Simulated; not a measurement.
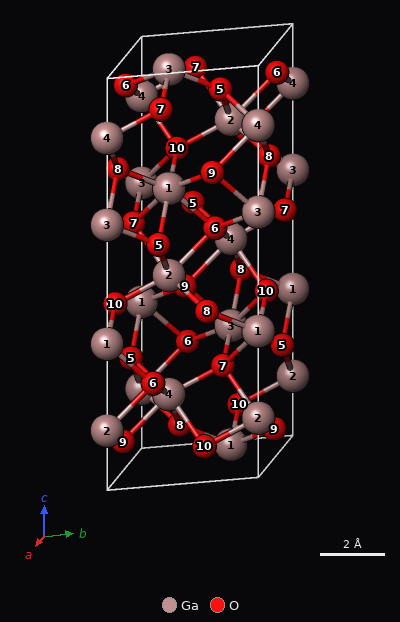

**Figure 1.** The structure (ball-and-stick view of the cell 3 times as large as that of the calculation, set on its symmetry axes, seen slightly off an axis; atoms are numbered from 1 in the order of the input). Near neighbours in the crystal (not all of them lie inside the picture): Ga has 6 O at 1.93 to 2.07 Å; O has 4 Ga at 1.93 to 2.07 Å.

## Band-structure calculation of Ga2O3

System: Ga2O3 (R-3c, 10 atoms in the cell).
Method: DFT, PBE, plane waves, PAW, no spin polarisation.

The structure derives from an entry of the Crystallography Open Database. The geometry comes from this level: r2SCAN. Figures and captions count atoms from 1; the log counts them from 0 in places.

## Output
```
scf.n_extra_bands = 6 over 44 filled bands (N_el = 88.0): the run solves 50 bands
Engine: dft, x86_64-unknown-linux-gnu
Pseudopotentials: kind: paw
Pseudopotential: Ga, paw, valence charge 13, recommended cutoff 420 eV (normal), Ga.paw
Pseudopotential: O, paw, valence charge 6, recommended cutoff 420 eV (normal), O.paw
Functional definition: PBE
  parameter kappa = 0.804
  parameter beta = 0.06672455060314922
  exchange = pbe_x(kappa = kappa, mu = beta*pi^2/3)
  correlation = pbe_c(beta = beta)
Crystal: 10 atoms, lattice volume = 96.409 Å³
Basis set: ecut = 420 eV, 1887 PW (Γ), exchange–correlation on 72×72×72 points (8 copies of the dense FFT grid, shifted against one another)
Bands: 50, of which v1, the nominal top of the filled ones, is band 44 counted from 1 (43 counted from 0)
Symmetry: 12 space group operations
Space group: R-3c (ITA 167), of the structure as read, at distance tolerance 4.6e-5 Å
k-points: 32 of 216
Non-local potential: Ga, projectors of the file, l = 0: 2, l = 1: 2, l = 2: 3, l = 3: 1
Non-local potential: O, projectors of the file, l = 0: 2, l = 1: 2, l = 2: 1
PAW form: soft (Blöchl's): semilocal exchange-correlation on the pseudo side does not see the compensation charge
PAW one-centre angular grid: Ga, 590 points (default); XC on 64 Gauss nodes
PAW one-centre angular grid: O, 110 points (default); XC on 64 Gauss nodes
Initial density: superposition of atomic densities (neutral atoms: chi_scale 0, normalization atom), corrected by the library's trained network
Initial wavefunctions: pseudopotential atomic-orbital guess
Functional: x = pbe(κ = 0.804, μ = 0.2195149727645171), c = pbe(β = 0.06672455060314922)
SCF iter   1: F=—  HF=-18539.693966 eV  |F-HF|=—  |Δ(HF+E_count)|=         —  Δρ=1.03e-3  dr2=2.26e-4  ethr=1.77e-3  ⟨swp⟩=6.9  Hψ=5883  notcnv=0
preconditioner: auto → Resta (q_TF=auto, 2.687 Å⁻¹)  ε∞=5.5  [insulator: Δε(μ)=2.849 eV  Ē_g=16.759 eV  σ=0.020 eV  W_gap=1.00  n_scr=26 (ndim 8)  ℏωp=35.5 eV  f_vac=0.015  D(μ)=0.00/eV (n_scr^D=0)  ε∞_Penn≈5.5]
SCF iter   2: F=—  HF=-18539.694337 eV  |F-HF|=—  |Δ(HF+E_count)|=   3.72e-4  Δρ=5.72e-4  dr2=6.96e-5  ethr=2.57e-7  ⟨swp⟩=2.9  Hψ=3620  notcnv=0  defer=25
SCF iter   3: F=—  HF=-18539.694699 eV  |F-HF|=—  |Δ(HF+E_count)|=   3.62e-4  Δρ=2.72e-4  dr2=2.09e-5  ethr=7.91e-8  ⟨swp⟩=2.0  Hψ=2620  notcnv=0  defer=25
SCF iter   4: F=—  HF=-18539.694791 eV  |F-HF|=—  |Δ(HF+E_count)|=   9.16e-5  Δρ=3.96e-5  dr2=1.35e-6  ethr=2.37e-8  ⟨swp⟩=2.0  Hψ=2953  notcnv=0  defer=25
SCF iter   5: F=—  HF=-18539.694793 eV  |F-HF|=—  |Δ(HF+E_count)|=   1.89e-6  Δρ=1.19e-5  dr2=1.53e-7  ethr=1.54e-9  ⟨swp⟩=2.0  Hψ=2931  notcnv=0  defer=25
SCF iter   6: F=-18539.694793 eV  HF=-18539.694793 eV  |F-HF|=9.82e-11  |Δ(HF+E_count)|=   1.99e-7  Δρ=3.19e-6  dr2=7.77e-9  ethr=1.14e-10  ⟨swp⟩=13.4  Hψ=11154  notcnv=0
SCF 1 converged in 6 iterations: F = -18539.694793 eV  dr2 = 7.77e-9
  greatest PAW one-centre occupation: 0.998 electrons in one spin orbital (limit 2), on the Ga atom at site 3 (counted from 0), in its partial waves of l = 2
NSCF: frozen V_eff on 73 k-points
SCF converged after 6 iterations
Free energy (F): -18539.694793 eV
Harris-Foulkes:  -18539.694793 eV  (|F-HF|=9.82e-11)
Internal energy: -18539.694793 eV  (E = F + TS)
E sigma→0 (E₀):  -18539.694793 eV
Fermi energy:    10.681842 eV
--- Per-component energies (eV) ---
  E_band       = 14.718225
  E_kinetic    = 1525.425964
  E_local      = -8510.464806  (includes V_loc(G=0)·N_el)
  E_nonlocal   = 2024.378385
  E_hartree    = 3849.618791
  E_xc         = -713.801387
  E_vxc        = -792.412736  (∫ρ·V_xc dr)
  E_paw        = -8947.025860  (= ΣΔE_a)
  E_vpaw       = -1931.462874  (= ΣTr[D̂ρ^β])
  E_aug_tail   = 0.014666  (compensation charges beyond the density's cutoff)
  E_ewald      = -7767.840545
  E_smearing   = -0.000000  (= −TS)
  E_closure    = 0.000000  (closes the sum)
  Σ components = -18539.694793   (vs F -18539.694793, Δ=0.00e0)
--- Forces (eV/Å), atoms counted from 1 ---
  atom   1  Ga     0.00000000    -0.00000000     0.04991662
  atom   2  Ga     0.00000000    -0.00000000    -0.04991662
  atom   3  Ga    -0.00000000     0.00000000    -0.04991662
  atom   4  Ga    -0.00000000     0.00000000     0.04991662
  atom   5  O     -0.02503312     0.00000000     0.00000000
  atom   6  O      0.01251656    -0.02167931     0.00000000
  atom   7  O      0.01251656     0.02167931    -0.00000000
  atom   8  O      0.02503312    -0.00000000     0.00000000
  atom   9  O     -0.01251656     0.02167931    -0.00000000
  atom  10  O     -0.01251656    -0.02167931     0.00000000
  max |Σ_I F_I| component: 1.73e-17 eV/Å
--- Stress (GPa, compression-positive) ---
        9.805669       0.000000      -0.000000
        0.000000       9.805669       0.000000
       -0.000000       0.000000       8.638715
  P = ⅓ Tr σ = 9.4167 GPa (94.167 kbar)
--- Band table (eV; the first three rows and the last of 32) ---
  k-point 0: bands = ["-9.7660", "-7.7725", "-7.7725", "-7.7364", "-7.7132", "-7.7132", "-3.4692", "-3.4692", "-3.3796", "-3.3796", "-3.3013", "-3.2734", "-3.2258", "-3.2258", "-3.1882", "-3.1882", "-3.1335", "-3.1335", "-3.0663", "-3.0567", "-3.0567", "-3.0513", "-2.8151", "-2.8151", "-2.2016", "-2.2016", "2.0149", "2.7089", "3.9639", "3.9639", "4.9799", "5.2784", "5.6461", "5.6461", "5.9342", "8.2198", "8.2198", "8.6964", "8.6964", "8.9026", "8.9280", "8.9280", "8.9838", "8.9838", "12.0898", "15.9583", "16.1253", "18.2091", "19.4234", "19.4234"]
  k-point 1: bands = ["-9.6401", "-7.8946", "-7.7835", "-7.7775", "-7.7266", "-7.7050", "-3.4533", "-3.4518", "-3.3752", "-3.3699", "-3.3019", "-3.2747", "-3.2197", "-3.2175", "-3.2005", "-3.1946", "-3.1453", "-3.1379", "-3.0715", "-3.0574", "-3.0546", "-3.0048", "-2.8494", "-2.8120", "-2.3189", "-2.2404", "2.1787", "2.6678", "3.5796", "4.4742", "4.6504", "5.4571", "5.8859", "6.2703", "6.5391", "7.4686", "8.1061", "8.2197", "8.4728", "8.6754", "8.7078", "8.7949", "9.0502", "9.1596", "12.9311", "15.8586", "16.4790", "17.8441", "18.5336", "19.1991"]
  k-point 2: bands = ["-9.2875", "-8.2721", "-7.8158", "-7.8015", "-7.7401", "-7.7211", "-3.4255", "-3.4050", "-3.3563", "-3.3491", "-3.3015", "-3.2828", "-3.2368", "-3.2333", "-3.1985", "-3.1962", "-3.1554", "-3.1406", "-3.0968", "-3.0605", "-3.0515", "-2.9507", "-2.8410", "-2.7879", "-2.5322", "-2.3748", "2.4924", "2.9901", "3.0610", "4.5436", "5.2332", "5.9310", "6.0099", "6.6956", "7.0808", "7.2391", "7.5514", "7.6012", "8.2474", "8.2730", "8.5120", "8.5871", "9.0402", "9.1764", "14.4102", "15.7393", "16.4109", "17.0439", "18.5143", "18.8326"]
  k-point 31: bands = ["-8.8796", "-8.8796", "-7.7457", "-7.7457", "-7.7457", "-7.7457", "-3.3833", "-3.3833", "-3.3833", "-3.3833", "-3.3641", "-3.3641", "-3.2386", "-3.2386", "-3.2386", "-3.2386", "-3.0706", "-3.0706", "-3.0706", "-3.0706", "-2.9940", "-2.9940", "-2.6026", "-2.6026", "-2.6026", "-2.6026", "3.0153", "3.0153", "4.8311", "4.8311", "5.3202", "5.3202", "5.3202", "5.3202", "6.7380", "6.7380", "7.7538", "7.7538", "7.7538", "7.7538", "8.9401", "8.9401", "8.9401", "8.9401", "15.1439", "15.1439", "17.1407", "17.1407", "18.7776", "18.7776"]
```

## File rho_z.tsv
```
# z_ang	rho[e/angstrom^3]
# format = dft-planar-average/11
# lattice	2.492262263	1.438908289	4.480636499
# lattice	-2.492262263	1.438908289	4.480636499
# lattice	0.000000000	-2.877816577	4.480636499
# sites	10
# site	31	0.000000000	0.000000000	4.777608630
# site	31	0.000000000	0.000000000	1.943346118
# site	31	0.000000000	0.000000000	8.664300865
# site	31	0.000000000	0.000000000	11.498563378
# site	8	-0.978793621	1.438908289	7.841113872
# site	8	-0.756734321	-1.567114285	7.841113872
# site	8	1.735527942	0.128205997	7.841113872
# site	8	0.978793621	-1.438908289	5.600795623
# site	8	0.756734321	1.567114285	5.600795623
# site	8	-1.735527942	-0.128205997	5.600795623
0.000000	7.078687e-1
0.147923	7.222431e-1
0.295845	7.817928e-1
0.443768	9.089304e-1
0.591691	1.070239e0
0.739613	1.162415e0
0.887536	1.107350e0
1.035459	9.459683e-1
1.183381	7.941819e-1
1.331304	7.358824e-1
1.479227	7.941819e-1
1.627150	9.459683e-1
1.775072	1.107350e0
1.922995	1.162415e0
2.070918	1.070239e0
2.218840	9.089304e-1
2.366763	7.817928e-1
2.514686	7.222431e-1
2.662608	7.078687e-1
2.810531	7.222431e-1
2.958454	7.817928e-1
3.106376	9.089304e-1
3.254299	1.070239e0
3.402222	1.162415e0
3.550144	1.107350e0
3.698067	9.459683e-1
3.845990	7.941819e-1
3.993912	7.358824e-1
4.141835	7.941819e-1
4.289758	9.459683e-1
4.437680	1.107350e0
4.585603	1.162415e0
4.733526	1.070239e0
4.881449	9.089304e-1
5.029371	7.817928e-1
5.177294	7.222431e-1
```

## File v_z.tsv
```
# z_ang	v_es[eV]	v_tot[eV]
# format = dft-planar-average/11
# xc	pbe
# density_cutoff_ev	1680
# datasets	Ga=:simpson_from_first_knot:soft	O=:simpson_from_first_knot:soft
# lattice	2.492262263	1.438908289	4.480636499
# lattice	-2.492262263	1.438908289	4.480636499
# lattice	0.000000000	-2.877816577	4.480636499
# sites	10
# site	31	0.000000000	0.000000000	4.777608630
# site	31	0.000000000	0.000000000	1.943346118
# site	31	0.000000000	0.000000000	8.664300865
# site	31	0.000000000	0.000000000	11.498563378
# site	8	-0.978793621	1.438908289	7.841113872
# site	8	-0.756734321	-1.567114285	7.841113872
# site	8	1.735527942	0.128205997	7.841113872
# site	8	0.978793621	-1.438908289	5.600795623
# site	8	0.756734321	1.567114285	5.600795623
# site	8	-1.735527942	-0.128205997	5.600795623
0.000000	4.753059e0	-6.764980e0
0.147923	4.924711e0	-6.599698e0
0.295845	5.415599e0	-6.115111e0
0.443768	5.999085e0	-5.514895e0
0.591691	6.285524e0	-5.196495e0
0.739613	6.168648e0	-5.290099e0
0.887536	5.911093e0	-5.519592e0
1.035459	5.733000e0	-5.661342e0
1.183381	5.611581e0	-5.772266e0
1.331304	5.541185e0	-5.848417e0
1.479227	5.611581e0	-5.772266e0
1.627150	5.733000e0	-5.661342e0
1.775072	5.911093e0	-5.519592e0
1.922995	6.168648e0	-5.290099e0
2.070918	6.285524e0	-5.196495e0
2.218840	5.999085e0	-5.514895e0
2.366763	5.415599e0	-6.115111e0
2.514686	4.924711e0	-6.599698e0
2.662608	4.753059e0	-6.764980e0
2.810531	4.924711e0	-6.599698e0
2.958454	5.415599e0	-6.115111e0
3.106376	5.999085e0	-5.514895e0
3.254299	6.285524e0	-5.196495e0
3.402222	6.168648e0	-5.290099e0
3.550144	5.911093e0	-5.519592e0
3.698067	5.733000e0	-5.661342e0
3.845990	5.611581e0	-5.772266e0
3.993912	5.541185e0	-5.848417e0
4.141835	5.611581e0	-5.772266e0
4.289758	5.733000e0	-5.661342e0
4.437680	5.911093e0	-5.519592e0
4.585603	6.168648e0	-5.290099e0
4.733526	6.285524e0	-5.196495e0
4.881449	5.999085e0	-5.514895e0
5.029371	5.415599e0	-6.115111e0
5.177294	4.924711e0	-6.599698e0
```

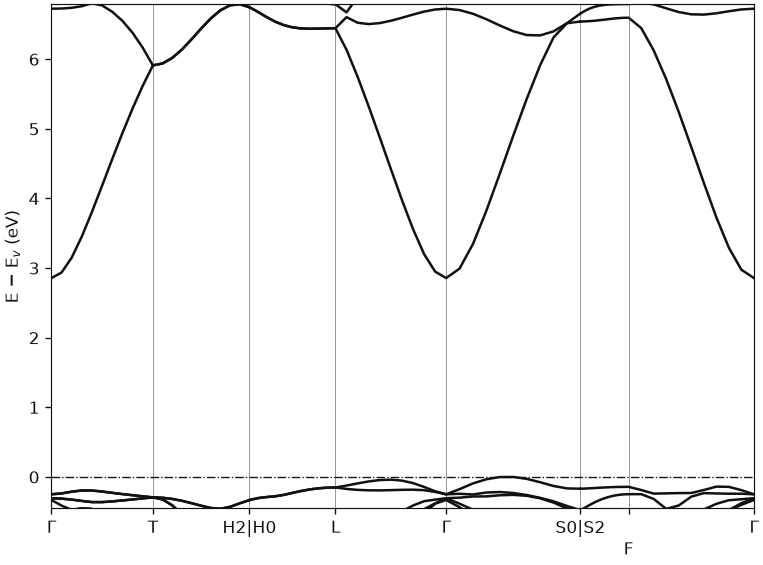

**Figure 2.** Band structure along Γ–T–H2|H0–L–Γ–S0|S2–F–Γ, with energies from the valence-band top. There is a gap of 2.86 eV on this path, indirect, from between Γ and S0 to Γ.

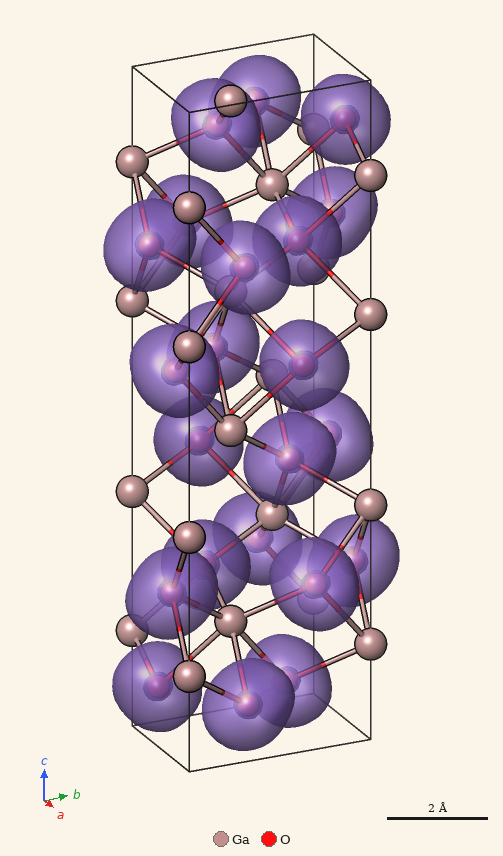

**Figure 3.** Isosurface of the electron localisation function at 0.6 (purple), seen slightly off an axis. Core shells and regions of very low density are left out. Sticks mark near contacts. The outline is the cell set on symmetry axes. Along the contacts the grid gives the following. Ga–O (1.93 Å): the ELF is about 0.35 at the midpoint. Ga–O (2.07 Å): the ELF is about 0.25 at the midpoint. The plotted fields are those of the smooth pseudo-waves, so they aren't physical inside the PAW spheres.

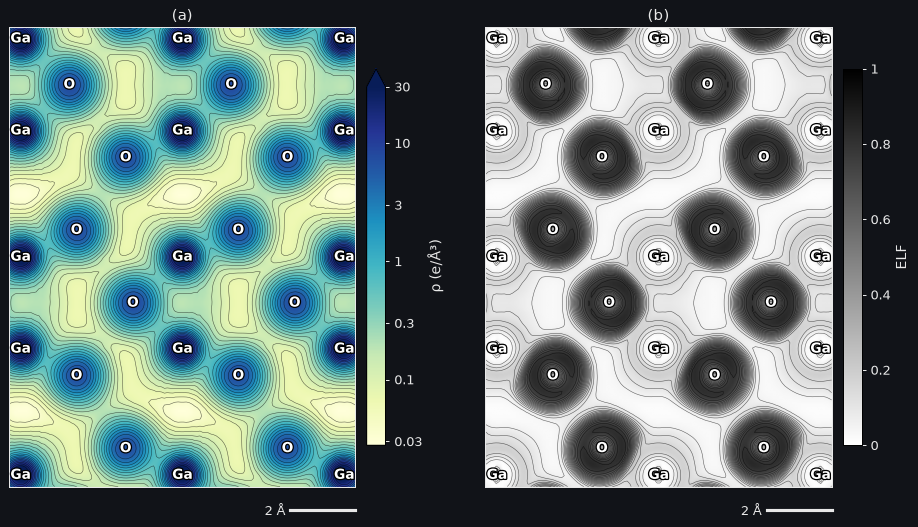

**Figure 4.** (a) valence charge density (pseudo); (b) electron localisation function on the (010) plane of the conventional cell. Atoms in the plane: Ga and O. Ga–O (1.93 Å): ρ at the midpoint is about 0.69 e/Å³; the ELF is about 0.35 at the midpoint. Ga–O (2.07 Å): the density is about 0.5 e/Å³ at the midpoint; the ELF is about 0.25 at the midpoint. Away from the nuclei the density in this plane falls to 0.03 e/Å³ at its lowest.

The run was set up as follows.

## Input file
```yaml
crystal:
  lattice:
    - [2.4922622633, 1.4389082886, 4.4806364985]
    - [-2.4922622633, 1.4389082886, 4.4806364985]
    - [0.0, -2.8778165772, 4.4806364985]
  atoms:
    - { symbol: Ga, position: [0.3554263352, 0.3554263352, 0.3554263352] }
    - { symbol: Ga, position: [0.1445736648, 0.1445736648, 0.1445736648] }
    - { symbol: Ga, position: [0.6445736648, 0.6445736648, 0.6445736648] }
    - { symbol: Ga, position: [0.8554263352, 0.8554263352, 0.8554263352] }
    - { symbol: O, position: [0.5536335029, 0.9463664971, 0.25] }
    - { symbol: O, position: [0.25, 0.5536335029, 0.9463664971] }
    - { symbol: O, position: [0.9463664971, 0.25, 0.5536335029] }
    - { symbol: O, position: [0.4463664971, 0.0536335029, 0.75] }
    - { symbol: O, position: [0.75, 0.4463664971, 0.0536335029] }
    - { symbol: O, position: [0.0536335029, 0.75, 0.4463664971] }
kpoints:
  mp_grid: { grid: [6, 6, 6] }
  band_path:
    path:
      - [[0.0, 0.0, 0.0], [0.5, 0.5, 0.5], [0.7645797172052, 0.2354202827948, 0.5]]
      - [[0.5, -0.2354202827948, 0.2354202827948], [0.5, 3.100582822087e-17, -3.967316470055e-17], [0.0, 0.0, 0.0], [0.3677101413974, -0.3677101413974, 1.751062331535e-34]]
      - [[0.6322898586026, 6.201165644173e-17, 0.3677101413974], [0.5, 6.201165644173e-17, 0.5], [0.0, 0.0, 0.0]]
    npoints: 10
hamiltonian:
  xc: pbe
scf:
  occupations: { method: fermi_dirac, width: 0.02 }
  n_extra_bands: 6
output:
  forces: true
  stress: true
  eigenvalues: true
  write_density: true
  write_potential: true
  elf: true
  volumetric_format: npy
```

Command:
```bash
dft run input.yaml --threads 4 --pin off --max-ram 9216MiB --backend cpu --events-out ev --progress --plain --runs-dir out
```

## Results in brief

```tsv
quantity	value
outcome	converged
space group (tolerance 0.01 Å)	R-3c (167)
electrons treated	88
free energy	−18539.6948 eV
Fermi energy	10.682 eV
gap on the k-point mesh	2.85 eV
pressure	9.42 GPa
largest force (length of the vector)	0.050 eV/Å
hardware	4 threads of AMD EPYC (Zen 4), 64 GiB of memory available, shared host
wall time	3 s (CPU time 11 s)
peak memory	0.6 GiB
```

The cell is under a pressure of 9.4 GPa at this level, so it is not at its volume of zero pressure.
